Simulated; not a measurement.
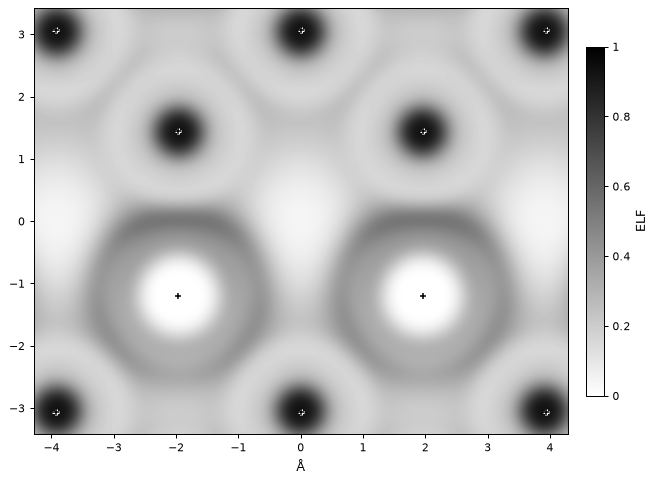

The ELF on a plane through atoms (crosses mark nuclei in the plane).

All numbers below come from an electronic-structure code, DFT PBEsol, scalar-relativistic, plane waves, PAW.

Candidates:
A. MgTl, a = 3.63 Å, b = 3.63 Å, c = 3.59 Å, α = 90.00°, β = 90.00°, γ = 90.00°. Space group P4/mmm; changed on purpose from its base cell (uniaxial strain along a, b, c and atoms relaxed: -1.0 %); computed without spin polarisation.
B. Cu$_{2}$Sb, a = 3.93 Å, b = 3.93 Å, c = 6.13 Å, α = 90.00°, β = 90.00°, γ = 90.00°. Space group P4/nmm; changed on purpose from its base cell (uniaxial strain along c, a, b and atoms relaxed: +1.5 %); computed without spin polarisation.
C. MgO, a = 4.21 Å, b = 4.21 Å, c = 4.21 Å, α = 90.00°, β = 90.00°, γ = 90.00°. Space group Fm-3m; a cell that goes back to a database of computed crystals (as listed there, or changed since), not necessarily the ambient phase.

Question: Which candidate gave the map?

Answer: Candidate B: Cu$_{2}$Sb on the (100) plane of the conventional cell, which holds Cu and Sb. Cu–Cu (2.55 Å): the ELF is about 0.25 at the midpoint; no localised pair shows between them. Cu–Sb (2.65 Å): the ELF reaches about 0.55 near the midpoint.

Run times: 3 timed runs behind this (PBEsol cell relaxation; inputs of 2 to 6 atoms) took 4.5 to 78 s of wall time each, on 1 to 4 threads of Intel Xeon 6975P-C (Granite Rapids) or Intel Xeon at 2.7 GHz. The hosts were shared, so the times are rough. The program was a development build.
